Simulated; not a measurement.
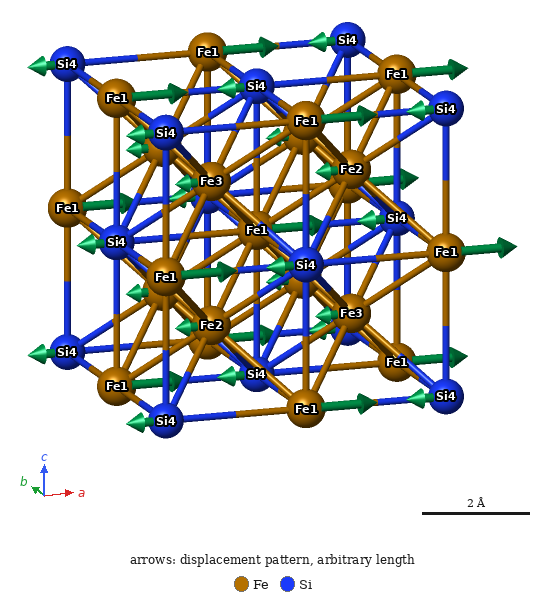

Phonons of solid Fe₃Si, space group Fm-3m (No. 225), at the zone centre. The optical levels lie at 256 (×3), 261 (×3), 331 (×3) cm⁻¹. One mode is drawn. The green arrows give the relative displacements of the atoms. A ball-and-stick model of the conventional cell (4 times the calculation's cell), seen slightly off an axis. Lengths and directions refer to the drawn axes.

Computed with DFT PBE, scalar-relativistic, plane waves, PAW. Set-up: plane-wave cutoff 420 eV; k-point mesh 14 × 14 × 14; occupations gaussian; smearing width 0.2 eV; collinear spin.

The frequencies depend somewhat on the k-mesh and the smearing.

### Which of these frequencies is the drawn mode's?

The level at 256 cm⁻¹. This is the T₁u mode (triply degenerate; one member of the set is drawn), the lowest optical level, infrared-active by symmetry. The Fe (4b) sublattice moves against the Si and Fe (8c) sublattices, along a; the kinetic energy is shared as Fe 92 %, Si 8 %. In this calculation the crystal has no gap, so free carriers would screen its infrared response.

The PBE phonon run behind this took 20 min (wall time) on one thread of Intel Xeon at 2.5 GHz (Skylake/Cascade Lake), with a peak memory of 1.6 GiB. Command: `dft run input.yaml --threads 1 --pin off --max-ram 2560MiB --backend cpu --events-out ev --progress --plain --runs-dir out`. The host was shared with other jobs. The program was a development build.
